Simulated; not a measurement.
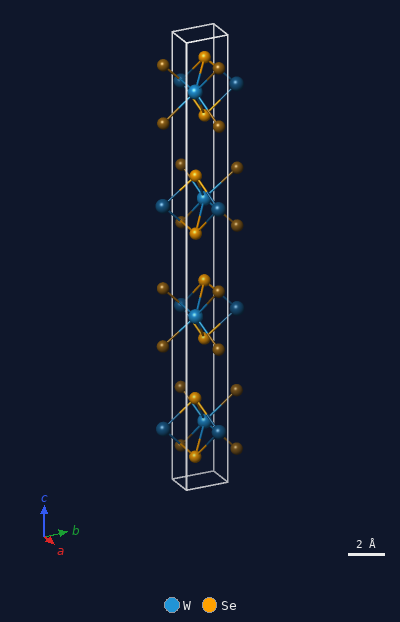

The structure (ball-and-stick view of the cell of the calculation, seen slightly off an axis; neighbours outside the cell are drawn fainter). An atom can appear more than once, as a periodic image.

## What a change does: single-point calculation on WSe$_{2}$

System: WSe$_{2}$ (12 atoms in the cell).
Method of run A: DFT LDA, scalar-relativistic, plane waves, PAW, no spin polarisation.

The structure derives from an entry of the Crystallography Open Database. Text and figures count atoms from 1; the logs count them from 0 in places.

### Input, run A
```yaml
crystal:
  lattice:
    - [3.2496766413, 0.0, 0.0]
    - [-1.6248383206, 2.8143025254, 0.0]
    - [0.0, 0.0, 25.6469380492]
  atoms:
    - { symbol: W, position: [0.3371660716, 0.6717779054, 0.1259255086] }
    - { symbol: W, position: [0.329500595, 0.6615554279, 0.6240744914] }
    - { symbol: W, position: [0.6713816833, 0.3368463013, 0.3740098641] }
    - { symbol: W, position: [0.66195165, 0.3298203653, 0.8759901359] }
    - { symbol: Se, position: [0.3244020815, 0.6651247571, 0.3105524409] }
    - { symbol: Se, position: [0.3422645852, 0.6682085762, 0.8094594041] }
    - { symbol: Se, position: [0.6620318696, 0.3286883139, 0.0605342897] }
    - { symbol: Se, position: [0.6713014637, 0.3379783528, 0.5594775553] }
    - { symbol: Se, position: [0.3331164911, 0.6646723107, 0.4404805008] }
    - { symbol: Se, position: [0.3335501756, 0.6686610226, 0.9395076542] }
    - { symbol: Se, position: [0.6590835223, 0.3290126414, 0.1913132441] }
    - { symbol: Se, position: [0.674249811, 0.3376540253, 0.6886749109] }
basis:
  ecutwfc: 420
kpoints:
  mp_grid: { grid: [12, 12, 1] }
hamiltonian:
  xc: lda
scf:
  occupations: { method: gaussian, width: 0.05 }
output:
  forces: true
  stress: true
  eigenvalues: true
```

Command:
```bash
dft run input.yaml --threads 2 --pin off --max-ram 5120MiB --backend cpu --events-out ev --progress --plain --runs-dir out
```

Hardware: 2 threads of Arm Neoverse V1, 112 GiB of memory available, shared host.

### Output, shortened to warnings, some set-up lines, iterations and results (run A)
```
Basis set: ecut = 420 eV, 4669 PW (Γ)
Symmetry: 1 space group operations
k-points: 74 of 144 (time reversal used)
Initial density: superposition of atomic densities (neutral atoms: chi_scale 0, normalization atom), corrected by the library's trained network
[...]
SCF iter   1: F=—  HF=-83592.660565 eV  |F-HF|=—  |Δ(HF+E_count)|=         —  Δρ=6.37e-3  dr2=5.84e-2  ethr=1.77e-3  ⟨swp⟩=5.8  Hψ=27916  notcnv=0  defer=31
SCF iter   2: F=—  HF=-83592.658464 eV  |F-HF|=—  |Δ(HF+E_count)|=   2.10e-3  Δρ=3.62e-3  dr2=1.27e-2  ethr=3.17e-5  ⟨swp⟩=2.0  Hψ=10895  notcnv=0  defer=295
SCF iter   3: F=—  HF=-83592.658853 eV  |F-HF|=—  |Δ(HF+E_count)|=   3.89e-4  Δρ=1.46e-3  dr2=3.29e-3  ethr=6.92e-6  ⟨swp⟩=2.0  Hψ=9121  notcnv=0  defer=70
SCF iter   4: F=—  HF=-83592.658778 eV  |F-HF|=—  |Δ(HF+E_count)|=   7.50e-5  Δρ=1.73e-4  dr2=1.90e-4  ethr=1.79e-6  ⟨swp⟩=2.0  Hψ=10377  notcnv=0  defer=70
SCF iter   5: F=—  HF=-83592.658762 eV  |F-HF|=—  |Δ(HF+E_count)|=   1.56e-5  Δρ=9.95e-5  dr2=1.09e-4  ethr=1.03e-7  ⟨swp⟩=2.0  Hψ=13320  notcnv=0  defer=70
SCF iter   6: F=—  HF=-83592.658750 eV  |F-HF|=—  |Δ(HF+E_count)|=   1.23e-5  Δρ=3.06e-5  dr2=3.42e-6  ethr=5.92e-8  ⟨swp⟩=2.0  Hψ=9235  notcnv=0  defer=70
SCF iter   7: F=—  HF=-83592.658590 eV  |F-HF|=—  |Δ(HF+E_count)|=   1.60e-4  Δρ=1.15e-5  dr2=5.79e-7  ethr=1.86e-9  ⟨swp⟩=2.0  Hψ=13610  notcnv=0  defer=337
SCF iter   8: F=-83592.658590 eV  HF=-83592.658590 eV  |F-HF|=3.86e-8  |Δ(HF+E_count)|=   1.08e-7  Δρ=3.80e-6  dr2=6.28e-8  ethr=5.43e-11  ⟨swp⟩=9.2  Hψ=33370  notcnv=0
SCF 1 converged in 8 iterations: F = -83592.658590 eV  dr2 = 6.28e-8
SCF converged after 8 iterations
Free energy (F): -83592.658590 eV
Harris-Foulkes:  -83592.658590 eV  (|F-HF|=3.86e-8)
Internal energy: -83592.658590 eV  (E = F + TS)
E sigma→0 (E₀):  -83592.658590 eV
Fermi energy:    13.723788 eV
--- Per-component energies (eV) ---
  E_band       = -3323.767868
  E_kinetic    = 2774.074794
  E_local      = -22434.518338  (includes V_loc(G=0)·N_el)
  E_nonlocal   = -4682.975312
  E_hartree    = 10796.177133
  E_xc         = -1898.155185
  E_vxc        = -1755.688997  (∫ρ·V_xc dr)
  E_paw        = -47856.725389  (= ΣΔE_a)
  E_vpaw       = 1182.978766  (= ΣTr[D̂ρ^β])
  E_aug_tail   = -0.005196  (compensation charges beyond the density's cutoff)
  E_ewald      = -20309.402608
  E_core_change = 18.871510  (= ΣΔE_core)
  E_smearing   = -0.000000  (= −TS)
  E_closure    = -0.000000  (closes the sum)
  Σ components = -83592.658590   (vs F -83592.658590, Δ=0.00e0)
--- Forces (eV/Å), atoms counted from 1 ---
  atom   1  W     -0.31026495    -0.50949134    -0.01155441
  atom   2  W      0.33705648     0.53107988     0.00471975
  atom   3  W     -0.44745650    -0.29269671     1.17497167
  atom   4  W      0.39018739     0.28487981    -1.14474484
  atom   5  Se     0.37559929     0.15816204    -0.62907607
  atom   6  Se    -0.30417587    -0.11978379     0.54003270
  atom   7  Se     0.11211823     0.25988950     0.16684955
  atom   8  Se    -0.11912224    -0.26804206    -0.19181656
  atom   9  Se     0.07127461     0.13402874    -0.53972421
  atom  10  Se    -0.08550538    -0.16442568     0.59893640
  atom  11  Se     0.19626181     0.24974001    -0.17677748
  atom  12  Se    -0.21597254    -0.26334076     0.20818228
  max |Σ_I F_I| component: 1.22e-6 eV/Å
--- Stress (GPa, compression-positive) ---
        0.143679       0.044944      -0.087103
        0.044944       0.112305      -0.069653
       -0.087103      -0.069653       0.161231
  P = ⅓ Tr σ = 0.1391 GPa (1.391 kbar)
```

The input of run B differs as follows (lines with − go, lines with + come):
```diff
+  hubbard: { sites: [{ species: W, l: d, u_eff: 3.0 }], double_counting: amf }
+  dispersion: d3bjatm
```

How does run B compare with run A?

The total energies belong to different models, so their difference says nothing on which is more stable or more accurate. The gap on the mesh goes from 0.85 to 0.92 eV. The pressure goes from 0.14 to −3.24 GPa. The SCF takes 11 iterations against 8. The two runs start from different initial densities, which also moves the count.

### Output, shortened to warnings, some set-up lines, iterations and results (run B)
```
Warning: the engine holds no damping parameters fitted to this dispersion correction and functional, so the run takes those fitted to pbe (hamiltonian.dispersion, under Limitations)
Basis set: ecut = 420 eV, 4669 PW (Γ)
Symmetry: 1 space group operations
k-points: 74 of 144 (time reversal used)
Initial density: superposition of atomic densities (chi_scale 0.1, normalization cell, long waves of neutral atoms under a Hubbard term (reshape's long-wave potential 0.05 eV rms, cloud 2.82 Å wide))
[...]
SCF iter   1: F=—  HF=-83600.384702 eV  |F-HF|=—  |Δ(HF+E_count)|=         —  Δρ=3.67e-2  dr2=1.23e1  ethr=3.10e-3  ⟨swp⟩=5.9  Hψ=27843  notcnv=0  defer=49
SCF iter   2: F=—  HF=-83598.608086 eV  |F-HF|=—  |Δ(HF+E_count)|=    1.78e0  Δρ=2.19e-2  dr2=1.62e0  ethr=3.10e-3  ⟨swp⟩=2.0  Hψ=10860  notcnv=0  defer=806
SCF iter   3: F=—  HF=-83598.191040 eV  |F-HF|=—  |Δ(HF+E_count)|=   4.17e-1  Δρ=8.71e-3  dr2=5.11e-1  ethr=8.78e-4  ⟨swp⟩=2.8  Hψ=10764  notcnv=0  defer=803
SCF iter   4: F=—  HF=-83598.090666 eV  |F-HF|=—  |Δ(HF+E_count)|=   1.00e-1  Δρ=2.44e-3  dr2=2.12e-2  ethr=2.78e-4  ⟨swp⟩=2.6  Hψ=10799  notcnv=0  defer=802
SCF iter   5: F=—  HF=-83598.087356 eV  |F-HF|=—  |Δ(HF+E_count)|=   3.31e-3  Δρ=1.03e-3  dr2=4.98e-3  ethr=1.15e-5  ⟨swp⟩=2.0  Hψ=14183  notcnv=0  defer=808
SCF iter   6: F=—  HF=-83598.087004 eV  |F-HF|=—  |Δ(HF+E_count)|=   3.52e-4  Δρ=3.64e-4  dr2=9.41e-4  ethr=2.71e-6  ⟨swp⟩=2.0  Hψ=13051  notcnv=0  defer=807
SCF iter   7: F=—  HF=-83598.086973 eV  |F-HF|=—  |Δ(HF+E_count)|=   3.09e-5  Δρ=1.78e-4  dr2=1.20e-4  ethr=5.12e-7  ⟨swp⟩=2.0  Hψ=13567  notcnv=0  defer=807
SCF iter   8: F=—  HF=-83598.086991 eV  |F-HF|=—  |Δ(HF+E_count)|=   1.78e-5  Δρ=4.51e-5  dr2=6.37e-6  ethr=6.54e-8  ⟨swp⟩=2.0  Hψ=11674  notcnv=0  defer=807
SCF iter   9: F=—  HF=-83598.086836 eV  |F-HF|=—  |Δ(HF+E_count)|=   1.55e-4  Δρ=2.33e-5  dr2=3.38e-6  ethr=3.46e-9  ⟨swp⟩=2.0  Hψ=13965  notcnv=0  defer=809
SCF iter  10: F=—  HF=-83598.086835 eV  |F-HF|=—  |Δ(HF+E_count)|=   3.62e-7  Δρ=9.44e-6  dr2=3.17e-7  ethr=1.84e-9  ⟨swp⟩=2.0  Hψ=13323  notcnv=0  defer=809
SCF iter  11: F=-83598.086836 eV  HF=-83598.086836 eV  |F-HF|=4.54e-9  |Δ(HF+E_count)|=   5.39e-8  Δρ=2.19e-6  dr2=1.19e-8  ethr=5.43e-11  ⟨swp⟩=11.0  Hψ=36409  notcnv=0
SCF 1 converged in 11 iterations: F = -83598.086836 eV  dr2 = 1.19e-8
SCF converged after 11 iterations
Free energy (F): -83598.086836 eV
Harris-Foulkes:  -83598.086836 eV  (|F-HF|=4.54e-9)
Internal energy: -83598.086836 eV  (E = F + TS)
E sigma→0 (E₀):  -83598.086836 eV
Fermi energy:    13.649368 eV
--- Per-component energies (eV) ---
  E_band       = -3323.549442
  E_kinetic    = 2774.191873
  E_local      = -22434.795131  (includes V_loc(G=0)·N_el)
  E_nonlocal   = -4683.188742
  E_hartree    = 10796.438757
  E_xc         = -1898.241865
  E_vxc        = -1755.794472  (∫ρ·V_xc dr)
  E_hubbard    = -0.091768  (on-site DFT+U / exact-exchange correction)
  E_vhub       = -0.183530  (the Hubbard potential's part of the band-sum identity)
  E_paw        = -47856.509481  (= ΣΔE_a)
  E_vpaw       = 1183.345353  (= ΣTr[D̂ρ^β])
  E_aug_tail   = -0.005196  (compensation charges beyond the density's cutoff)
  E_ewald      = -20309.402608
  E_disp       = -5.354185  (pairwise vdW)
  E_core_change = 18.871510  (= ΣΔE_core)
  E_smearing   = -0.000000  (= −TS)
  E_closure    = -0.000000  (closes the sum)
  Σ components = -83598.086836   (vs F -83598.086836, Δ=0.00e0)
DFT+U double counting: amf (around mean field; hamiltonian.hubbard.double_counting)
--- Forces (eV/Å), atoms counted from 1 ---
  atom   1  W     -0.30377504    -0.49812295    -0.00909982
  atom   2  W      0.32955794     0.51993092     0.00247199
  atom   3  W     -0.43768281    -0.28629578     1.17552028
  atom   4  W      0.38187876     0.27880348    -1.14578219
  atom   5  Se     0.36839992     0.15473805    -0.63786059
  atom   6  Se    -0.29841503    -0.11706534     0.53525495
  atom   7  Se     0.10954651     0.25420276     0.15978101
  atom   8  Se    -0.11610593    -0.26248921    -0.19876559
  atom   9  Se     0.06873942     0.13110749    -0.53363458
  atom  10  Se    -0.08299883    -0.16110793     0.60686934
  atom  11  Se     0.19231187     0.24414307    -0.16807626
  atom  12  Se    -0.21145635    -0.25784447     0.21332261
  max |Σ_I F_I| component: 1.15e-6 eV/Å
--- Stress (GPa, compression-positive) ---
       -3.153624       0.042898      -0.085788
        0.042898      -3.184834      -0.068650
       -0.085788      -0.068650      -3.380712
  P = ⅓ Tr σ = -3.2397 GPa (-32.397 kbar)
Occupation matrices written to [file]
```

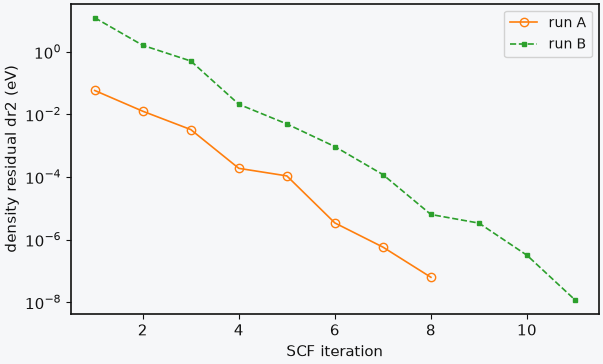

Convergence of the two runs: density residual dr2 against the SCF iteration. Run A takes 8 iterations in all, and run B takes 11.

### The two runs side by side

| quantity | run A | run B |
| --- | --- | --- |
| outcome | converged | converged |
| free energy per atom (eV) | −6966.0549 | −6966.5072 |
| gap on the mesh (eV) | 0.85 | 0.92 |
| pressure (GPa) | 0.14 | −3.24 |
| largest force (eV/Å) | 1.291 | 1.287 |
| SCF iterations | 8 | 11 |
| irreducible k-points | 74 | 74 |
| plane waves at Γ | 4669 | 4669 |
| wall time (shared host) | 2.1 min | 2.9 min |

For both runs: Spin–orbit coupling is left out, which matters for W. For run B: Warnings: the dispersion correction has no parameters fitted for this combination and takes those fitted for PBE.
